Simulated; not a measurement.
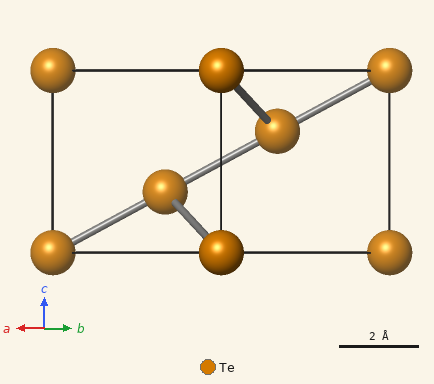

Drawn in the ball-and-stick manner and seen along [110]. The lines enclose the conventional unit cell; boundary atoms appear with their images.

Cell parameters: a = 4.981 Å, b = 4.981 Å, c = 4.667 Å, α = 90.00°, β = 90.00°, γ = 120.00°.

The composition is Te.

Q: What are the crystal system and the lattice centring?

A: Rhombohedral (trigonal R) lattice; the crystal system is trigonal.

Q: Is the bonded network molecular, chain-like, layered or three-dimensional?

A: The bonds build a three-dimensional framework.

Origin of the cell: a structure listed in the Materials Project. The cell was then strained or its atoms displaced on purpose. The program was used for an electronic-structure calculation on it.

At this level of theory the cell isn't at rest (stretched, at -6 GPa), so its distances can differ from those at equilibrium, the more so the softer the solid.

Run time: the LDA single point behind this needed 7.8 s of wall time on one thread (processor not recorded). The program was a development build.
